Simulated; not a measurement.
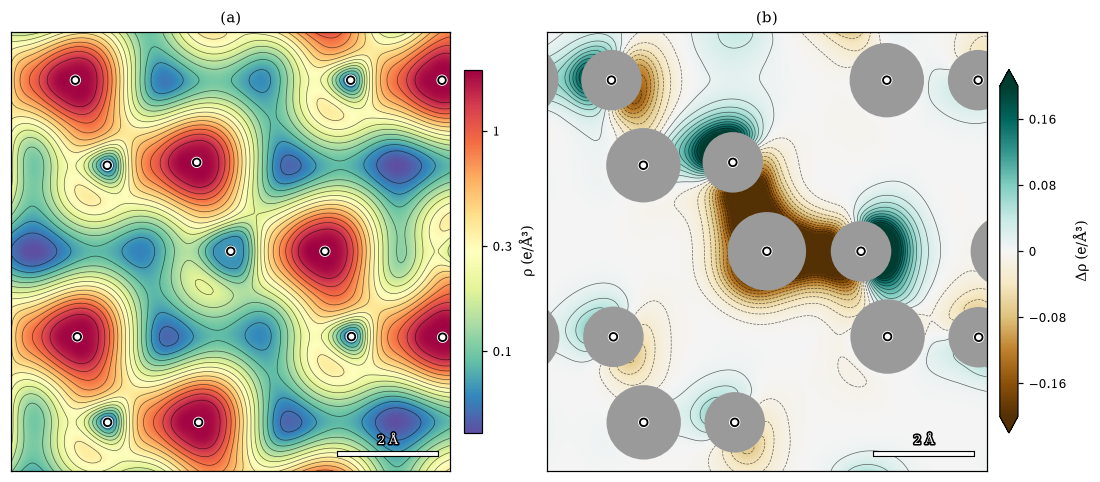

A point defect in SiC, in a 48-site supercell (relaxed): (a) valence pseudo-density and (b) its difference from the perfect crystal, on a plane through the defect site (centre) and two of its neighbours; periodic copies of the defect may show near the edges. Circles mark nuclei; grey discs cover the cores in (b).

Host space group Cmc2_1; k mesh 2×2×2, Gaussian smearing of 0.05 eV; spin-polarised. Periodic copies of the defect are only 6.2 Å apart, so its states may overlap. The defect started at one place with small seeded moments; other sites and spin states weren't tried.

Computed with DFT PBE, scalar-relativistic, plane waves, PAW.

Which defect is it: interstitial H, a silicon vacancy or Al on a silicon site?

Al on a silicon site: the site holds an atom whose density differs from that of its host twins. Counted by group (filled d shells left out), the cell holds 1 valence electron fewer than the perfect one, and no moment. The electron count is odd, yet no moment remains: both spins share partly filled bands (by smearing, or filled at some k-points only), which isn't shown to be the ground state.

Run times: 3 timed runs behind this (inputs of 48 atoms) took 6.5 s to 3.6 min of wall time each, on 4 threads of Arm Neoverse V1. Launch command: `dft run input.yaml --threads 4 --pin off --max-ram 10240MiB --backend cpu --events-out ev --progress --plain --runs-dir out`. The machines were shared, so the times are rough. The program was a development build.
